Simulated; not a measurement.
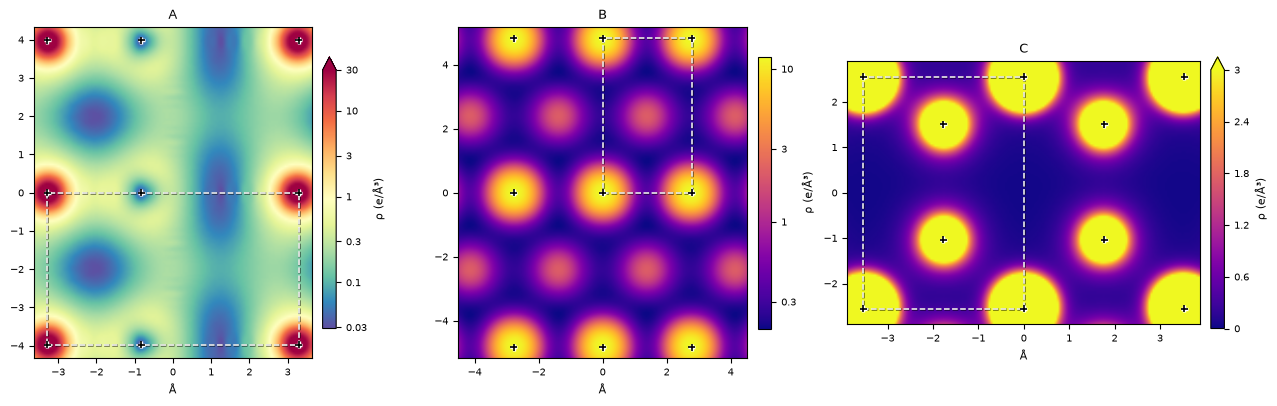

The valence electron density of 3 systems, each on a plane through atoms (crosses mark nuclei in the plane).

Computed with Kohn-Sham DFT of a periodic cell, LDA, built-in PAW.

System 1: SiGe, the (11̄0) plane of the conventional cell. Space group P6₃mc; a cell that goes back to a database of computed crystals (as listed there, or changed since), not necessarily the ambient phase; computed pressure about −6 GPa in this cell.

System 2: Pt, the (100) plane of the conventional cell. Space group P6₃/mmc; a cell that goes back to a database of computed crystals (as listed there, or changed since), not necessarily the ambient phase; computed pressure about −20 GPa in this cell.

```yaml
crystal:
  lattice:
    - [2.77895, 0.00000, 0.00000]
    - [-1.38947, 2.40664, 0.00000]
    - [0.00000, 0.00000, 4.82387]
  atoms:
    - { symbol: Pt, position: [0.33333, 0.66667, 0.25000] }
    - { symbol: Pt, position: [0.66667, 0.33333, 0.75000] }
```

System 3: HfO$_{2}$, the (010) plane of the conventional cell. Space group P4₂/nmc; a cell that goes back to a database of computed crystals (as listed there, or changed since), not necessarily the ambient phase.

```cif
data_structure
_symmetry_space_group_name_H-M 'P 1'
_symmetry_Int_Tables_number 1
_cell_length_a 3.5370
_cell_length_b 3.5370
_cell_length_c 5.1024
_cell_angle_alpha 90.000
_cell_angle_beta 90.000
_cell_angle_gamma 90.000
_cell_volume 63.83
loop_
_atom_site_label
_atom_site_type_symbol
_atom_site_fract_x
_atom_site_fract_y
_atom_site_fract_z
_atom_site_occupancy
Hf1 Hf 0.00000 0.00000 0.00000 1
Hf2 Hf 0.50000 0.50000 0.50000 1
O1 O 0.00000 0.50000 0.20369 1
O2 O 0.50000 0.00000 0.29631 1
O3 O 0.50000 0.00000 0.79631 1
O4 O 0.00000 0.50000 0.70369 1
```

Which map belongs to which system?

Answer. Panel A is system 1, SiGe: the plane holds Ge and Si. Si–Ge (2.46 Å): ρ is about 0.47 e/Å³ halfway. Panel B is system 2, Pt: the plane holds Pt. Pt–Pt (2.78 Å): ρ is about 0.37 e/Å³ halfway. Panel C is system 3, HfO$_{2}$: the plane holds Hf and O. Hf–O (2.05 Å): ρ at the midpoint is about 0.85 e/Å³.

Wall-clock times: LDA single point (2 runs, 2 to 4 atoms), 2.3 to 4.3 s each on one thread of Intel Xeon at 2.3 GHz; LDA cell relaxation (6 atoms), 67 s on 2 threads of Intel Xeon at 2.5 GHz (Skylake/Cascade Lake). Launch command of the longest: `dft run input.yaml --threads 2 --pin off --max-ram 5632MiB --backend cpu --events-out ev --progress --plain --runs-dir out`. The times give a sense of scale, and aren't a controlled comparison. The hosts were shared with other jobs. The program was a development build.
